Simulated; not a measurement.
Here is a crystal structure:

```xyz
16
Lattice="5.7824 0.0000 0.0000 0.0000 5.7824 0.0000 0.0000 0.0000 5.7824" Properties=species:S:1:pos:R:3 pbc="T T T"
Al    0.0000    0.0000    0.0000
Cu    2.8912    0.0000    0.0000
Cu    1.4456    4.3368    4.3368
Cu    1.4456    1.4456    4.3368
Al    0.0000    2.8912    2.8912
Cu    2.8912    2.8912    2.8912
Cu    1.4456    1.4456    1.4456
Cu    1.4456    4.3368    1.4456
Al    2.8912    0.0000    2.8912
Cu    0.0000    0.0000    2.8912
Cu    4.3368    4.3368    1.4456
Cu    4.3368    1.4456    1.4456
Al    2.8912    2.8912    0.0000
Cu    0.0000    2.8912    0.0000
Cu    4.3368    1.4456    4.3368
Cu    4.3368    4.3368    4.3368
```

> Before looking at a picture, describe the arrangement of atoms.

The formula is AlCu$_{3}$. Space group Fm-3m (No. 225), lattice face-centred cubic. The prototype is D0₃ (BiF₃ or Fe₃Al type). One cell contains 4 Al, 12 Cu, 16 atoms in all. Around each Al lie eight Cu in a cubic arrangement at 2.50 Å. Cu takes two kinds of site: 4b with eight Cu in a cubic arrangement at 2.50 Å; 8c with four Al and four Cu in a cubic arrangement (2.50 Å to Al, 2.50 Å to Cu). Some metal-metal contacts may not be counted. The bonds build a three-dimensional framework.

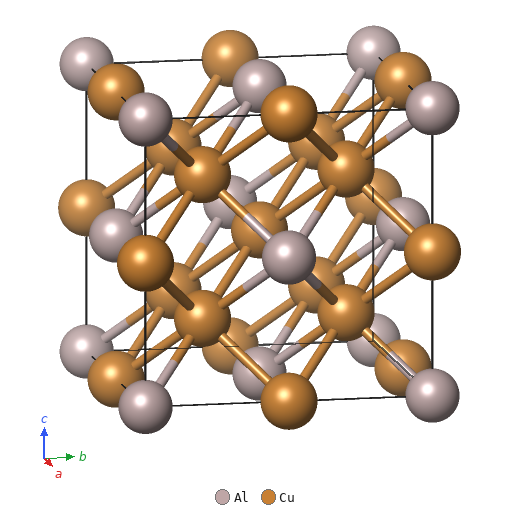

Ball-and-stick drawing of the structure, looking slightly off an axis. The wireframe shows the conventional unit cell.

Provenance: a structure listed in the Materials Project. Earlier steps of the study may have refined or changed the cell and positions. It was the input of a calculation with the program.

A run of the r2SCAN phonon calculation behind this needed 6.6 min of wall time on one thread of Intel Xeon 6975P-C (Granite Rapids), with a peak memory of 2.5 GiB. Launch command: `dft run input.yaml --threads 1 --pin off --max-ram 3072MiB --backend cpu --events-out ev --progress --plain --runs-dir out`. The host was shared with other jobs. The program was a development build.
